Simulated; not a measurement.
Band-structure calculation, with input and output: BaCd2As2 (part 1 of 2)

System: BaCd2As2 (5 atoms in the cell).
Method: DFT, HSE06, plane waves, PAW, no spin polarisation (unnamed code).

The structure derives from a Materials Project entry. The geometry comes from this level: r2SCAN (a point of a series of strains). It belongs to a series of runs on one base structure; here: hydrostatic strain +0.9%. Figures and captions count atoms from 1; the log counts them from 0 in places.

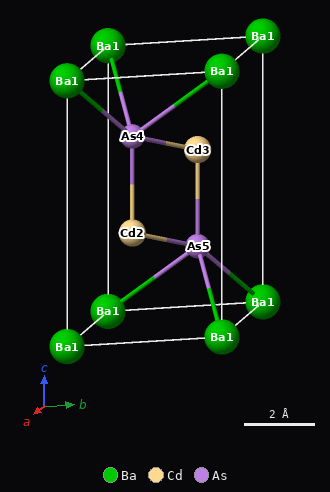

The structure (ball-and-stick view of the cell of the calculation, seen slightly off an axis; atoms are numbered from 1 in the order of the input). Near neighbours in the crystal (not all of them lie inside the picture): Ba has 6 As at 3.36 Å; Cd has 4 As at 2.78 to 2.84 Å; As has 3 Ba at 3.36 Å and 4 Cd at 2.78 to 2.84 Å.

**Input file**
```yaml
crystal:
  lattice:
    - [4.5909610119, 0.0, 0.0]
    - [-2.295480506, 3.9758888641, 0.0]
    - [0.0, 0.0, 7.805702947]
  atoms:
    - { symbol: Ba, position: [0.0, 0.0, 0.0] }
    - { symbol: Cd, position: [0.6666666667, 0.3333333333, 0.371034783] }
    - { symbol: Cd, position: [0.3333333333, 0.6666666667, 0.628965217] }
    - { symbol: As, position: [0.6666666667, 0.3333333333, 0.7344819359] }
    - { symbol: As, position: [0.3333333333, 0.6666666667, 0.2655180641] }
kpoints:
  mp_grid: { grid: [6, 6, 2] }
  band_path:
    path:
      - [0.0, 0.0, 0.0]
      - [0.5, 0.0, 0.0]
      - [0.3333333333, 0.3333333333, 0.0]
      - [0.0, 0.0, 0.5]
      - [0.5, 0.0, 0.5]
      - [0.3333333333, 0.3333333333, 0.5]
    npoints: 1
hamiltonian:
  xc: hse06
scf:
  occupations: { method: fixed }
  n_extra_bands: 5
output:
  forces: true
  stress: true
  eigenvalues: true
  write_density: true
  write_potential: true
  elf: true
  volumetric_format: npy
```

Run as:
```bash
dft run input.yaml --threads 4 --pin off --max-ram 4608MiB --backend cpu --events-out ev --progress --plain --runs-dir out
```

**The program's output**
```
Warning: output.stress: scf.convergence.dr2_threshold = 1e-7 eV (the SCF's general default) is looser than the 5e-10 eV advised for a printed stress (1e-10 eV for each atom of the cell: 5). What an SCF threshold leaves in a stress goes as its square root, and in the free energy as the threshold itself, and one threshold admits the most on a small cell: of the crystals measured, under no hybrid functional and no lock of the moments, on runs that ended without the residual-converged pass, on stresses that held no estimate of that error, the worst erred by over 100 MPa in a component at 1e-7 eV an atom and by under 5 at 1e-10. Set scf.convergence.dr2_threshold to 5e-10 eV or tighter. The threshold is an SCF's pass mark: one that does not reach it within its budget of iterations ends unconverged, or closes short of it on a stop that the run arms, and scf.convergence.dr2_threshold's page says what that costs each kind of run
Warning: output.stress: scf.exx.energy_threshold = 1e-6 eV is looser than the 5e-8 eV advised for a stress under a hybrid functional (1e-8 eV for each atom of the cell: 5). Every SCF of the exchange loop can meet its threshold on dr2 while the loop round them stops early: no threshold on dr2 bounds what that leaves in the stress. Set scf.exx.energy_threshold to 5e-8 eV or tighter. The threshold is the loop's pass mark: a loop that does not reach it within its budget of cycles ends unconverged, and scf.exx.energy_threshold's page has the law
scf.n_extra_bands = 5 over 40 filled bands (N_el = 80.0): the run solves 45 bands
Engine: dft, aarch64-unknown-linux-gnu
Pseudopotentials: kind: paw
Pseudopotential: Ba, paw, valence charge 10, recommended cutoff 420 eV (normal), Ba.paw
Pseudopotential: Cd, paw, valence charge 20, recommended cutoff 420 eV (normal), Cd.paw
Pseudopotential: As, paw, valence charge 15, recommended cutoff 420 eV (normal), As.paw
Functional definition: HSE06
  parameter a = 0.25
  parameter omega = 0.11/bohr
  exchange = pbe_x - a*pbe_x_sr(omega) + a*exact_x_sr(omega)
  correlation = pbe_c
davidson cushion auto → on  (no smearing: the cushion is to keep the highest requested band from converging to the state above it; pin scf.eigensolver.cushion to override)
Crystal: 5 atoms, lattice volume = 142.479 Å³
Basis set: ecut = 420 eV, 2793 PW (Γ), exchange–correlation on 64×64×108 points (8 copies of the dense FFT grid, shifted against one another)
Bands: 45, of which v1, the nominal top of the filled ones, is band 40 counted from 1 (39 counted from 0)
Symmetry: 12 space group operations
Space group: P-3m1 (ITA 164), of the structure as read, at distance tolerance 5.2e-5 Å
k-points: 14 of 72
Non-local potential: Ba, projectors of the file, l = 0: 3, l = 1: 2, l = 2: 2, l = 3: 2
Non-local potential: Cd, projectors of the file, l = 0: 3, l = 1: 2, l = 2: 2, l = 3: 1
Non-local potential: As, projectors of the file, l = 0: 2, l = 1: 2, l = 2: 3, l = 3: 1
PAW form: soft (Blöchl's): semilocal exchange-correlation on the pseudo side does not see the compensation charge
PAW frozen core: Ba, regenerated for the run's functional, and the local potential with it (the file was generated under x = pbe(κ = 0.804, μ = 0.2195149727645171), c = pbe(β = 0.06672455060314922))
PAW frozen core: Cd, regenerated for the run's functional, and the local potential with it (the file was generated under x = pbe(κ = 0.804, μ = 0.2195149727645171), c = pbe(β = 0.06672455060314922))
PAW frozen core: As, regenerated for the run's functional, and the local potential with it (the file was generated under x = pbe(κ = 0.804, μ = 0.2195149727645171), c = pbe(β = 0.06672455060314922))
PAW one-centre angular grid: Ba, 194 points (default); XC on 64 Gauss nodes
PAW one-centre angular grid: Cd, 590 points (default); XC on 64 Gauss nodes
PAW one-centre angular grid: As, 590 points (default); XC on 64 Gauss nodes
Initial density: superposition of atomic densities (neutral atoms: chi_scale 0, normalization atom), corrected by the library's trained network
Initial wavefunctions: pseudopotential atomic-orbital guess
Functional: x = pbe(κ = 0.804, μ = 0.2195149727645171), c = pbe(β = 0.06672455060314922), warm-up for x = pbe(κ = 0.804, μ = 0.2195149727645171) + 0.25 (exact − pbe) at short range (hse, ω = 0.20786987370883472 Å⁻¹), c = pbe(β = 0.06672455060314922); HSE06 as pw.x's `hse` composes it (authors' and Libxc's form: `xc: wpbeh`)
SCF iter   1: F=—  HF=-32173.985836 eV  |F-HF|=—  |Δ(HF+E_count)|=         —  Δρ=1.65e-3  dr2=6.45e-3  ethr=1.77e-3  ⟨swp⟩=12.7  Hψ=2927  notcnv=0
preconditioner: auto → none  [insulator: Δε(μ)=0.161 eV  Ē_g=10.099 eV  n_scr=36 (ndim 8)  ℏωp=20.2 eV  f_vac=0.059]
SCF iter   2: F=—  HF=-32173.986168 eV  |F-HF|=—  |Δ(HF+E_count)|=   3.33e-4  Δρ=7.12e-4  dr2=2.74e-3  ethr=8.06e-6  ⟨swp⟩=6.4  Hψ=2095  notcnv=0  defer=1
SCF iter   3: F=—  HF=-32173.985889 eV  |F-HF|=—  |Δ(HF+E_count)|=   2.80e-4  Δρ=4.46e-4  dr2=9.29e-4  ethr=3.43e-6  ⟨swp⟩=4.9  Hψ=1633  notcnv=0  defer=2
SCF iter   4: F=—  HF=-32173.985803 eV  |F-HF|=—  |Δ(HF+E_count)|=   8.53e-5  Δρ=2.19e-4  dr2=9.95e-5  ethr=1.16e-6  ⟨swp⟩=3.9  Hψ=1494  notcnv=0  defer=1
iter 5 solved again at ethr=9.12e-9 eV; its pass at ethr=1.24e-7 eV (dr2=7.30e-6 eV) is discarded
SCF iter   5: F=—  HF=-32173.985829 eV  |F-HF|=—  |Δ(HF+E_count)|=   2.52e-5  Δρ=6.76e-5  dr2=7.29e-6  ethr=9.12e-9  ⟨swp⟩=3.4  Hψ=3125  notcnv=0  defer=3
SCF iter   6: F=-32173.985834 eV  HF=-32173.985834 eV  |F-HF|=4.85e-7  |Δ(HF+E_count)|=   4.93e-6  Δρ=1.70e-5  dr2=3.38e-7  ethr=9.11e-9  ⟨swp⟩=3.8  Hψ=1586  notcnv=0
SCF 1 stopped early in 6 iterations: F = -32173.985834 eV  dr2 = 3.38e-7
  greatest PAW one-centre occupation: 1.000 electrons in one spin orbital (limit 2), on the Cd atom at site 2 (counted from 0), in its partial waves of l = 0
Initial density: handed on by an earlier stage of this run
Initial wavefunctions: those handed on with the density
Functional: x = pbe(κ = 0.804, μ = 0.2195149727645171) + 0.25 (exact − pbe) at short range (hse, ω = 0.20786987370883472 Å⁻¹), c = pbe(β = 0.06672455060314922); HSE06 as pw.x's `hse` composes it (authors' and Libxc's form: `xc: wpbeh`)
Exchange kernel: α = 0.2500, screened, ω = 0.2079 Å⁻¹, Wigner–Seitz truncation, v(0) = 1042.0136 eV·Å³, q-mesh 6×6×2, nearest image of the exchange supercell L = 15.61 Å, pair-density grid 24×24×36, without the augmentation charges, whose exchange is taken in its separable form by FFT convolution over the k-point mesh (sized by the pseudopotential files, 27×27×54 at the most), smooth part of the exact exchange by density-matrix convolution
Frozen-core exchange: fock
SCF iter   1: F=—  HF=-32188.877278 eV  |F-HF|=—  |Δ(HF+E_count)|=         —  Δρ=6.19e-3  dr2=4.86e-2  ethr=4.22e-9  ⟨swp⟩=11.4  Hψ=4671  notcnv=0
preconditioner: auto → none  [insulator: Δε(μ)=0.776 eV  Ē_g=11.838 eV  n_scr=36 (ndim 8)  ℏωp=20.2 eV  f_vac=0.056]
SCF iter   2: F=—  HF=-32188.853409 eV  |F-HF|=—  |Δ(HF+E_count)|=   2.39e-2  Δρ=2.50e-3  dr2=1.16e-2  ethr=4.22e-9  ⟨swp⟩=8.9  Hψ=3836  notcnv=0  defer=2
SCF iter   3: F=—  HF=-32188.852576 eV  |F-HF|=—  |Δ(HF+E_count)|=   8.33e-4  Δρ=1.26e-3  dr2=5.60e-3  ethr=4.22e-9  ⟨swp⟩=8.6  Hψ=3411  notcnv=0  defer=1
SCF iter   4: F=—  HF=-32188.873140 eV  |F-HF|=—  |Δ(HF+E_count)|=   2.06e-2  Δρ=1.30e-3  dr2=1.82e-3  ethr=4.22e-9  ⟨swp⟩=8.5  Hψ=3523  notcnv=0
SCF iter   5: F=—  HF=-32188.872769 eV  |F-HF|=—  |Δ(HF+E_count)|=   3.71e-4  Δρ=6.35e-4  dr2=4.59e-4  ethr=4.22e-9  ⟨swp⟩=6.6  Hψ=2772  notcnv=0  defer=1
SCF iter   6: F=—  HF=-32188.872661 eV  |F-HF|=—  |Δ(HF+E_count)|=   1.08e-4  Δρ=1.30e-4  dr2=1.07e-4  ethr=4.22e-9  ⟨swp⟩=4.9  Hψ=2598  notcnv=0
SCF iter   7: F=—  HF=-32188.873225 eV  |F-HF|=—  |Δ(HF+E_count)|=   5.64e-4  Δρ=1.47e-4  dr2=9.82e-5  ethr=4.22e-9  ⟨swp⟩=5.7  Hψ=2508  notcnv=0
SCF iter   8: F=-32188.873199 eV  HF=-32188.873200 eV  |F-HF|=1.45e-6  |Δ(HF+E_count)|=   2.51e-5  Δρ=3.50e-5  dr2=5.03e-6  ethr=4.22e-9  ⟨swp⟩=4.9  Hψ=2434  notcnv=0
SCF 2 stopped early in 8 iterations: F = -32188.873199 eV  dr2 = 5.03e-6
  Residual-converged pass: ⟨swp⟩=3.1  Hψ=1539  notcnv=0  max |occ|·‖R‖ = 6.7e-6 eV (tolerance 6.7e-6 eV)  dr2=5.03e-6  dr2_onsite=2.43e-7  max |Δocc| = 0.0e0
hybrid outer 1: dexx = +2.531e-2 eV, tail = 1.31e-4 eV
Exchange kernel: α = 0.2500, screened, ω = 0.2079 Å⁻¹, Wigner–Seitz truncation, v(0) = 1042.0136 eV·Å³, q-mesh 6×6×2, nearest image of the exchange supercell L = 15.61 Å, pair-density grid 24×24×36, without the augmentation charges, whose exchange is taken in its separable form by FFT convolution over the k-point mesh (sized by the pseudopotential files, 27×27×54 at the most), smooth part of the exact exchange by density-matrix convolution
Frozen-core exchange: fock
SCF iter   1: F=—  HF=-32188.873757 eV  |F-HF|=—  |Δ(HF+E_count)|=         —  Δρ=4.31e-5  dr2=1.20e-6  ethr=8.21e-7  ⟨swp⟩=3.7  Hψ=1441  notcnv=0
preconditioner: auto → none  [insulator: Δε(μ)=0.814 eV  Ē_g=11.779 eV  n_scr=36 (ndim 8)  ℏωp=20.2 eV  f_vac=0.058]
SCF iter   2: F=—  HF=-32188.873760 eV  |F-HF|=—  |Δ(HF+E_count)|=   2.63e-6  Δρ=1.35e-5  dr2=2.77e-7  ethr=1.32e-9  ⟨swp⟩=5.1  Hψ=2635  notcnv=0  defer=1
SCF iter   3: F=—  HF=-32188.873760 eV  |F-HF|=—  |Δ(HF+E_count)|=   8.41e-8  Δρ=7.80e-6  dr2=1.61e-7  ethr=1.64e-10  ⟨swp⟩=4.1  Hψ=1780  notcnv=0  defer=2
SCF iter   4: F=—  HF=-32188.873761 eV  |F-HF|=—  |Δ(HF+E_count)|=   9.48e-7  Δρ=3.26e-6  dr2=4.21e-8  ethr=4.03e-11  ⟨swp⟩=6.2  Hψ=2399  notcnv=0  defer=5
SCF iter   5: F=—  HF=-32188.873761 eV  |F-HF|=—  |Δ(HF+E_count)|=   1.12e-8  Δρ=9.43e-7  dr2=2.42e-9  ethr=4.03e-11  ⟨swp⟩=3.4  Hψ=1502  notcnv=0
SCF iter   6: F=-32188.873761 eV  HF=-32188.873761 eV  |F-HF|=6.95e-10  |Δ(HF+E_count)|=   1.59e-8  Δρ=5.22e-7  dr2=7.39e-10  ethr=3.26e-12 (applied; sched 1.03e-12)  ⟨swp⟩=6.9  Hψ=2042  notcnv=0  defer=5
SCF 3 converged in 6 iterations: F = -32188.873761 eV  dr2 = 7.39e-10
  Residual-converged pass: ⟨swp⟩=3.6  Hψ=1550  notcnv=0  max |occ|·‖R‖ = 4.8e-7 eV (tolerance 5.0e-7 eV)  dr2=7.40e-10  dr2_onsite=4.14e-10  max |Δocc| = 0.0e0
  greatest PAW one-centre occupation: 1.000 electrons in one spin orbital (limit 2), on the Cd atom at site 2 (counted from 0), in its partial waves of l = 1
```

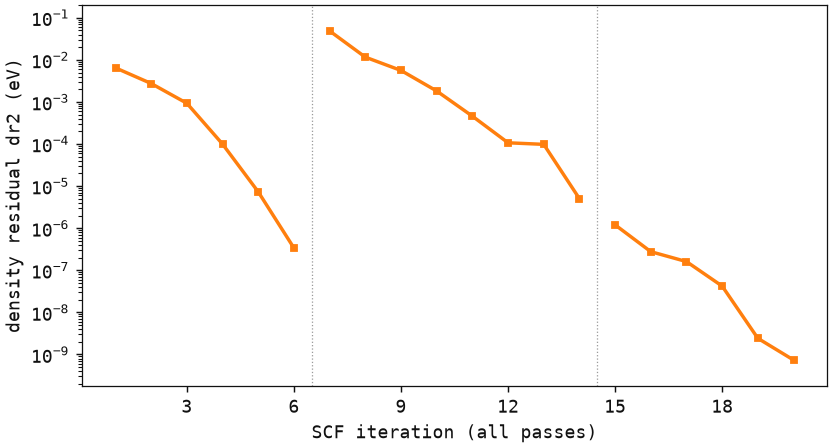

Convergence of the self-consistent field: density residual dr2 against the SCF iteration. The run starts with a semilocal functional; after that each stretch between dotted lines is one SCF of the hybrid functional between two exact rebuilds of the exchange operator by the outer loop. Early passes are stopped at a loose threshold. The passes take 6, 8 and 6 iterations.

```
hybrid outer 2: dexx = +1.461e-6 eV, tail = 6.98e-8 eV, Δε = 2.23e-3 eV (about 7.40e-5 eV left of the loop's levels), ΔF = 6.93e-4 eV/Å (tail 4.15e-4)
NSCF: frozen V_eff on 6 k-points
hybrid SCF converged: 2 outer / 14 inner (+6 warm-up), last move |dexx| = 1.46e-6 eV, tail = 6.98e-8 eV
Stability not checked: this state was not tested for a lower state beside it, because the functional holds exact exchange (a hybrid, or Hartree-Fock), whose exchange loop this test does not read (fock_operator; see scf.lower_state_search)
Free energy (F): -32188.873761 eV
Frozen-core exchange: fock
Harris-Foulkes:  -32188.873761 eV  (|F-HF|=6.95e-10)
Internal energy: -32188.873761 eV  (E = F + TS)
E sigma→0 (E₀):  -32188.873761 eV
Fermi energy:    9.165576 eV
--- Per-component energies (eV) ---
  E_band       = -1683.496651
  E_kinetic    = 1383.563806
  E_local      = -12699.889380  (includes V_loc(G=0)·N_el)
  E_nonlocal   = -1218.191857
  E_hartree    = 6232.031350
  E_xc         = -545.410224
  E_vxc        = -587.472392  (∫ρ·V_xc dr)
  E_exx        = -317.230326  (= α·E_x^exact, valence–valence)
  E_paw        = -16894.047896  (= ΣΔE_a)
  E_vpaw       = -391.111977  (= ΣTr[D̂ρ^β])
  E_aug_tail   = 0.000039  (compensation charges beyond the density's cutoff)
  E_ewald      = -8126.826547
  E_core_change = -2.872726  (= ΣΔE_core)
  E_smearing   = -0.000000  (= −TS)
  E_closure    = 0.000000  (closes the sum)
  Σ components = -32188.873761   (vs F -32188.873761, Δ=3.64e-12)
--- Forces (eV/Å), atoms counted from 1 ---
  atom   1  Ba     0.00000000     0.00000000     0.00000000
  atom   2  Cd    -0.00000000    -0.00000000    -0.00084781
  atom   3  Cd    -0.00000000     0.00000000     0.00084781
  atom   4  As     0.00000000    -0.00000000     0.02845208
  atom   5  As    -0.00000000     0.00000000    -0.02845208
  max |Σ_I F_I| component: 2.83e-17 eV/Å
--- Stress (GPa, compression-positive) ---
       -1.323503      -0.000000       0.000000
        0.000000      -1.323503       0.000000
        0.000000       0.000000      -1.171686
  P = ⅓ Tr σ = -1.2729 GPa (-12.729 kbar)
--- Band table (eV; the first three rows and the last of 14) ---
  k-point 0: bands = ["-98.5914", "-98.5908", "-58.3159", "-58.3117", "-58.3038", "-58.3038", "-58.3002", "-58.3002", "-29.0042", "-29.0042", "-29.0041", "-29.0041", "-28.9920", "-28.9920", "-28.9919", "-28.9919", "-28.9906", "-28.9906", "-20.6090", "-5.1320", "-4.6698", "-4.6698", "-2.7112", "-2.1531", "-0.8979", "-0.8979", "-0.8873", "-0.8873", "-0.6267", "-0.6267", "-0.5436", "-0.3926", "-0.3926", "-0.0609", "4.6286", "7.9839", "7.9839", "9.0738", "9.1656", "9.1656", "9.9801", "10.1981", "11.8357", "12.6041", "12.6041"]
  k-point 1: bands = ["-98.5914", "-98.5908", "-58.3159", "-58.3118", "-58.3038", "-58.3038", "-58.3002", "-58.3002", "-29.0041", "-29.0041", "-29.0041", "-29.0041", "-28.9919", "-28.9919", "-28.9919", "-28.9919", "-28.9906", "-28.9906", "-20.6090", "-5.1648", "-4.6700", "-4.6700", "-2.5218", "-2.1653", "-0.9010", "-0.9010", "-0.8803", "-0.8803", "-0.6244", "-0.6244", "-0.5356", "-0.3989", "-0.3989", "-0.3710", "5.3169", "7.5218", "8.4688", "8.4688", "8.4754", "8.4754", "10.1119", "11.2302", "12.5807", "12.5807", "13.0228"]
  k-point 2: bands = ["-98.5914", "-98.5908", "-58.3158", "-58.3122", "-58.3039", "-58.3034", "-58.3002", "-58.3001", "-29.0042", "-29.0041", "-29.0041", "-29.0041", "-28.9920", "-28.9919", "-28.9919", "-28.9919", "-28.9906", "-28.9906", "-20.6025", "-5.0696", "-4.8234", "-4.6923", "-2.5395", "-2.1913", "-0.8794", "-0.8635", "-0.8551", "-0.8126", "-0.6466", "-0.6296", "-0.5461", "-0.4387", "-0.3964", "0.0156", "4.8956", "6.7927", "7.5593", "7.8134", "8.6744", "8.7327", "11.0090", "11.2112", "12.2940", "12.9325", "13.2014"]
  k-point 13: bands = ["-98.5911", "-98.5911", "-58.3144", "-58.3144", "-58.3041", "-58.3014", "-58.3014", "-58.2993", "-29.0042", "-29.0041", "-29.0041", "-29.0041", "-28.9919", "-28.9919", "-28.9919", "-28.9919", "-28.9905", "-28.9905", "-20.5799", "-5.0220", "-5.0220", "-4.8258", "-2.2514", "-2.2514", "-0.8297", "-0.7436", "-0.6915", "-0.6915", "-0.6501", "-0.6115", "-0.6115", "-0.4516", "0.1245", "0.1245", "4.7565", "4.7565", "6.2313", "6.9731", "7.4574", "7.4574", "11.9553", "11.9553", "13.7728", "13.9568", "13.9568"]
```

Time and hardware: the HSE06 single point behind this (5 atoms in its input) needed 3.2 min on 4 threads of Arm Neoverse N1, with a peak memory of 3.3 GiB. The host was shared, and the unnamed code was a development build.
